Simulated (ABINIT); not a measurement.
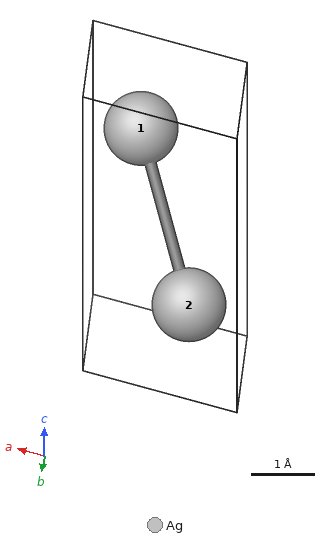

Figure 1. The structure as given in the input (ball-and-stick view of the cell of the calculation, seen at an oblique angle; atoms are numbered from 1 in the order of the input). An atom can appear more than once, as a periodic image. Near neighbours in the periodic cell (some may lie outside the picture): Ag has 12 Ag at 2.93 Å.

Optical-spectrum calculation of Ag (part 1 of 2)

- system: Ag (P6₃/mmc, 2 atoms in the cell)
- method: Kohn-Sham DFT of a periodic cell, PBEsol, PseudoDojo NC SR PBEsol v0.4.1 standard, no spin polarisation (ABINIT 10.8.3)

The structure derives from an entry of the Crystallography Open Database.

Output
```
.Version 10.8.3 of ABINIT
 DATASET    1 : space group P6_3/m m c (#194); Bravais hP (primitive hexag.)
================================================================================
 Values of the parameters that define the memory need for DATASET  1.
     intxc =       0    ionmov =       0      iscf =       7    lmnmax =       6
     lnmax =       6     mgfft =      50  mpssoang =       3    mqgrid =    3001
     natom =       2  nloc_mem =       1    nspden =       1   nspinor =       1
    nsppol =       1      nsym =      24    n1xccc =    2501    ntypat =       1
    occopt =       6   xclevel =       2
       mpw =        2608          nfft =       51200          nkpt =         150
================================================================================
================================================================================

 DATASET    2 : space group P6_3/m m c (#194); Bravais hP (primitive hexag.)
================================================================================
 Values of the parameters that define the memory need for DATASET  2.
     intxc =       0    ionmov =       0      iscf =      -3    lmnmax =       6
     lnmax =       6     mgfft =      50  mpssoang =       3    mqgrid =    3001
     natom =       2  nloc_mem =       1    nspden =       1   nspinor =       1
    nsppol =       1      nsym =      24    n1xccc =    2501    ntypat =       1
    occopt =       6   xclevel =       2
       mpw =        2608          nfft =       51200          nkpt =         150
================================================================================
================================================================================

 DATASET    3 : space group P6_3/m m c (#194); Bravais hP (primitive hexag.)
================================================================================
 Values of the parameters that define the memory need for DATASET  3.
     intxc =       0    ionmov =       0      iscf =       7    lmnmax =       6
     lnmax =       6     mgfft =      50  mpssoang =       3    mqgrid =    3001
     natom =       2  nloc_mem =       1    nspden =       1   nspinor =       1
    nsppol =       1      nsym =      24    n1xccc =    2501    ntypat =       1
    occopt =       6   xclevel =       2
       mpw =        2608          nfft =       51200          nkpt =         150
================================================================================
================================================================================

--------------------------------------------------------------------------------
------------- Echo of variables that govern the present computation ------------
--------------------------------------------------------------------------------
 -outvars: echo values of preprocessed input variables --------
            acell      5.5368975452E+00  5.5368975452E+00  9.0517881370E+00 Bohr
              amu      1.07868200E+02
             ecut      3.70000000E+01 Hartree
           getden1          0
           getden2          1
           getden3          0
           getwfk1          0
           getwfk2          0
           getwfk3          2
             iscf1          7
             iscf2         -3
             iscf3          7
              ixc     -116133
           jdtset        1    2    3
                       outvar_i_n : Printing only first  50 k-points.
         kptrlatt       16    0    0      0   16    0      0    0   10
          kptrlen      8.85903607E+01
            natom           2
            nband1         23
            nband2         35
            nband3         31
           nbdbuf1          0
           nbdbuf2          4
           nbdbuf3          0
           ndtset           3
            ngfft          32      32      50
             nkpt         150
            nstep1         80
            nstep2        120
            nstep3         80
             nsym          24
           ntypat           1
                       prtocc : prtvol=0, do not print more k-points.
                       prtocc : prtvol=0, do not print more k-points.
                       prtocc : prtvol=0, do not print more k-points.
           occopt           6
        optdriver1          0
        optdriver2          0
        optdriver3          8
           prtden1          1
           prtden2          0
           prtden3          1
        prtebands           0
           prteig           0
           prtevk1          0
           prtevk2          0
           prtevk3          1
            prtwf1          0
            prtwf2          1
            prtwf3          1
            rprim      1.0000000000E+00  0.0000000000E+00  0.0000000000E+00
                      -5.0000000000E-01  8.6602540380E-01  0.0000000000E+00
                       0.0000000000E+00  0.0000000000E+00  1.0000000000E+00
           shiftk      0.00000000E+00  0.00000000E+00  5.00000000E-01
          spgroup         194
           tolvrs1     1.00000000E-12
           tolvrs2     0.00000000E+00
           tolvrs3     0.00000000E+00
           tolwfr1     0.00000000E+00
           tolwfr2     1.00000000E-12
           tolwfr3     0.00000000E+00
           tsmear      4.99790782E-03 Hartree
            typat      1  1
         wfk_task1          0
         wfk_task2          0
         wfk_task3          7
                       outvars : Printing only first  50 k-points.
           xangst      1.4649999990E+00  8.4581814381E-01  3.5924999976E+00
                      -2.1686356400E-16  1.6916362876E+00  1.1974999992E+00
            xcart      2.7684487726E+00  1.5983646441E+00  6.7888411028E+00
                      -4.0981274264E-16  3.1967292883E+00  2.2629470343E+00
             xred      6.6666666667E-01  3.3333333333E-01  7.5000000000E-01
                       3.3333333333E-01  6.6666666667E-01  2.5000000000E-01
            znucl       47.00000

================================================================================

 chkinp: Checking input parameters for consistency, jdtset=   1.

 chkinp: Checking input parameters for consistency, jdtset=   2.

 chkinp: Checking input parameters for consistency, jdtset=   3.

================================================================================
== DATASET  1 ==================================================================

--- !DatasetInfo
iteration_state: {dtset: 1, }
dimensions: {natom: 2, nkpt: 150, mband: 23, nsppol: 1, nspinor: 1, nspden: 1, mpw: 2608, }
cutoff_energies: {ecut:  37.0, pawecutdg:  -1.0, }
electrons: {nelect:   3.80000000E+01, charge:   0.00000000E+00, occopt:   6.00000000E+00, tsmear:   4.99790782E-03, }
meta: {optdriver: 0, ionmov: 0, optcell: 0, iscf: 7, paral_kgb: 0, }
...

 Real(R)+Recip(G) space primitive vectors, cartesian coordinates (Bohr,Bohr^-1):
 R(1)=  5.5368975  0.0000000  0.0000000  G(1)=  0.1806066  0.1042732  0.0000000
 R(2)= -2.7684488  4.7950939  0.0000000  G(2)=  0.0000000  0.2085465  0.0000000
 R(3)=  0.0000000  0.0000000  9.0517881  G(3)=  0.0000000  0.0000000  0.1104754
 Unit cell volume ucvol=  2.4032447E+02 bohr^3
 Angles (23,13,12)=  9.00000000E+01  9.00000000E+01  1.20000000E+02 degrees

 getcut: wavevector=  0.0000  0.0000  0.0000  ngfft=  32  32  50
         ecut(hartree)=     37.000   => boxcut(ratio)=   2.01730

--- Pseudopotential description ------------------------------------------------
- pspini: atom type   1  psp file is ./Ag.upf
  47.00000  19.00000  180301                  znucl, zion, pspdat
12 -116133 2 -1 1538                          pspcod,pspxc,lmax,lloc,mmax
     nproj     2     2     2

   2.10108167E+03                                ecore*ucvol(ha*bohr**3)
--------------------------------------------------------------------------------

================================================================================

--- !BeginCycle
iteration_state: {dtset: 1, }
solver: {iscf: 7, nstep: 80, nline: 4, wfoptalg: 0, }
tolerances: {tolvrs: 1.00E-12, }
...

     iter   Etot(hartree)      deltaE(h)  residm     vres2
 ETOT  1  -309.47868239173    -3.095E+02 3.082E-01 1.340E+02
 ETOT  2  -309.73368124903    -2.550E-01 2.680E-02 1.718E+02
 ETOT  3  -309.79318851169    -5.951E-02 3.903E-03 2.714E-01
 ETOT  4  -309.79327433351    -8.582E-05 1.516E-03 4.506E-02
 ETOT  5  -309.79328736914    -1.304E-05 5.166E-04 4.962E-05
 ETOT  6  -309.79328738381    -1.467E-08 3.637E-04 1.240E-07
 ETOT  7  -309.79328738384    -3.200E-11 3.156E-04 2.361E-09
 ETOT  8  -309.79328738384     2.103E-12 1.106E-04 2.856E-10
 ETOT  9  -309.79328738384    -2.501E-12 2.116E-04 5.026E-11
 ETOT 10  -309.79328738385    -1.478E-12 6.157E-05 3.138E-15

 At SCF step   10       vres2   =  3.14E-15 < tolvrs=  1.00E-12 =>converged.

 Cartesian components of stress tensor (hartree/bohr^3)
  sigma(1 1)=  2.75023904E-04  sigma(3 2)=  0.00000000E+00
  sigma(2 2)=  2.75023903E-04  sigma(3 1)=  0.00000000E+00
  sigma(3 3)=  2.88765567E-04  sigma(2 1)=  0.00000000E+00

--- !ResultsGS
iteration_state: {dtset: 1, }
comment   : Summary of ground state results
lattice_vectors:
- [  5.5368975,   0.0000000,   0.0000000, ]
- [ -2.7684488,   4.7950939,   0.0000000, ]
- [  0.0000000,   0.0000000,   9.0517881, ]
lattice_lengths: [   5.53690,    5.53690,    9.05179, ]
lattice_angles: [ 90.000,  90.000, 120.000, ] # degrees, (23, 13, 12)
lattice_volume:   2.4032447E+02
convergence: {deltae: -1.478E-12, res2:  3.138E-15, residm:  6.157E-05, diffor: null, }
etotal    :  -3.09793287E+02
entropy   :   0.00000000E+00
fermie    :   3.69204220E-01
cartesian_stress_tensor: # hartree/bohr^3
- [  2.75023904E-04,   0.00000000E+00,   0.00000000E+00, ]
- [  0.00000000E+00,   2.75023903E-04,   0.00000000E+00, ]
- [  0.00000000E+00,   0.00000000E+00,   2.88765567E-04, ]
pressure_GPa:  -8.2262E+00
xred      :
- [  6.6667E-01,   3.3333E-01,   7.5000E-01, Ag]
- [  3.3333E-01,   6.6667E-01,   2.5000E-01, Ag]
cartesian_forces: # hartree/bohr
- [ -1.94523753E-28,  -1.12308341E-28,  -0.00000000E+00, ]
- [  1.94523753E-28,   1.12308341E-28,  -0.00000000E+00, ]
force_length_stats: {min:   2.24616682E-28, max:   2.24616682E-28, mean:   2.24616682E-28, }
...

 Integrated electronic density in atomic spheres:
 ------------------------------------------------
 Atom  Sphere_radius  Integrated_density
    1        2.00000         16.30253114
    2        2.00000         16.30253114
================================================================================

 ----iterations are completed or convergence reached----

 Mean square residual over all n,k,spin=   11.402E-08; max=  61.567E-06
 reduced coordinates (array xred) for    2 atoms
       0.666666666667      0.333333333333      0.750000000000
       0.333333333333      0.666666666667      0.250000000000
 rms dE/dt=  6.2184E-28; max dE/dt=  1.0771E-27; dE/dt below (all hartree)
    1       0.000000000000      0.000000000000      0.000000000000
    2      -0.000000000000      0.000000000000      0.000000000000

 cartesian coordinates (angstrom) at end:
    1      1.46499999901843     0.84581814381129     3.59249999757970
    2     -0.00000000000000     1.69163628762258     1.19749999919323

 cartesian forces (hartree/bohr) at end:
    1     -0.00000000000000    -0.00000000000000    -0.00000000000000
    2      0.00000000000000     0.00000000000000    -0.00000000000000
 frms,max,avg= 1.2968250E-28 1.9452375E-28   0.000E+00  0.000E+00  0.000E+00 h/b
```

Cost: the ABINIT run behind this (2 atoms in its input) took 3.7 min of wall time on 4 MPI ranks of Intel Xeon Platinum 8175M (Skylake/Cascade Lake). The host was shared, so the time is rough.
